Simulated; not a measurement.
System: MgO, space group P6_3mc (No. 186).

The given structure:
```xyz
4
Lattice="3.3150 0.0000 0.0000 -1.6575 2.8709 0.0000 0.0000 0.0000 5.1200" Properties=species:S:1:pos:R:3 pbc="T T T"
Mg    0.0000    1.9139    0.0323
Mg    1.6575    0.9570    2.5923
O     0.0000    1.9139    2.0393
O     1.6575    0.9570    4.5993
```

Method: harmonic phonon frequencies at the irreducible points of a q mesh with atoms at rest in the given cell, q in fractions of the reciprocal cell vectors, no long-range term at q = 0, imaginary frequencies are negative, the first points where there are many; plane waves with PAW datasets. Level: PBE, no spin polarisation.

wave cutoff 420 eV; k mesh 12×12×6; occupations fixed; pressure 0 GPa; phonon method linear response; q mesh 3×3×1.

What does the calculation give for the phonon frequencies at several wave vectors (in fractions of the reciprocal vectors of the given cell)?

No frequency is imaginary, so the structure is stable to these displacements at the wave vectors computed. The highest mode among the wave vectors computed lies at 621.1 cm⁻¹, at (0 0.33 0) (at the zone centre itself the field of polar modes is left out).

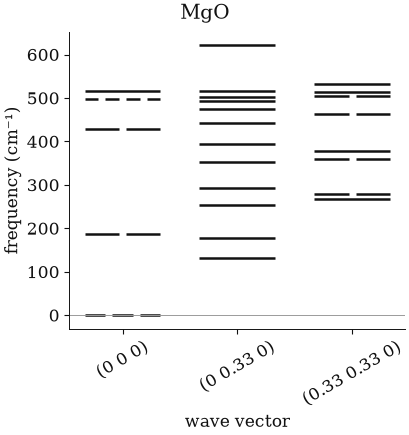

Imaginary frequencies are drawn as negative.

The PBE phonon run behind this took 11 min (wall time) on one thread of Arm Neoverse V2, with a peak memory of 1.3 GiB. Launch command: `dft run input.yaml --threads 1 --pin off --max-ram 2560MiB --backend cpu --events-out ev --progress --plain --runs-dir out`. The host was shared, so the time is rough. The program was a development build.
